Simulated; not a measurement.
The structure in question:

```
Sn O
1.0
     3.32309    0.00000    0.00000
     0.00000    5.73024    0.00000
     0.00000    0.00000    3.87302
Sn O
2 2
Direct
  0.00000 0.23313 0.52675
  0.50000 0.76687 0.02675
  0.00000 0.88542 0.72326
  0.50000 0.11458 0.22326
```

Question: Characterise the structure given above.

Answer: It has the composition SnO. It is primitive orthorhombic, space group Pmn2_1 (No. 31). With Z = 2, the cell contains 2 Sn, 2 O. Sn bonds to three O in a trigonal pyramidal arrangement at 2.13 to 2.15 Å. O is coordinated by three Sn at 2.13 to 2.15 Å. The bonds build SnO layers parallel to (010).

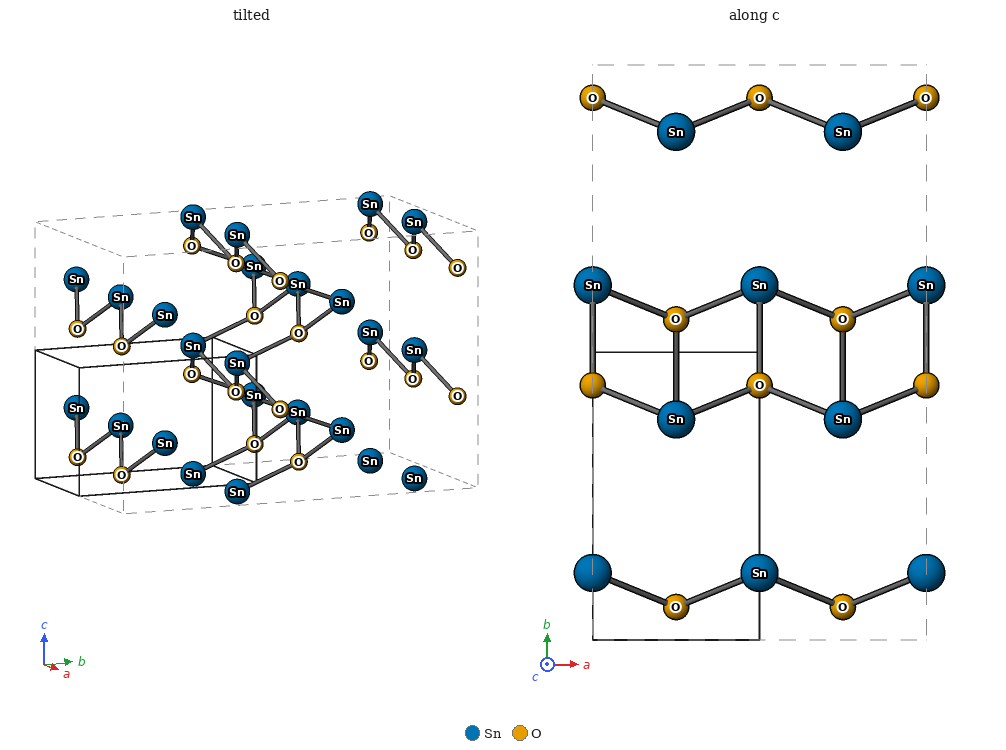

View slightly off an axis and along the c axis, drawn as a ball-and-stick model. The solid frame is a single conventional unit cell within a 2×2×2 block. Colours: tin blue, oxygen orange.

The model was built from a structure listed in the Materials Project. It was relaxed at fixed volume with DFT PBEsol+D3(BJ), scalar-relativistic, plane waves, PAW.

Time and hardware: the PBEsol+D3(BJ) fixed-volume relaxation behind this (4 atoms in its input) took 2.5 min of wall time on one thread of Arm Neoverse V1, with a peak memory of 0.46 GiB. The host was shared, so the time is rough. The program was a development build.
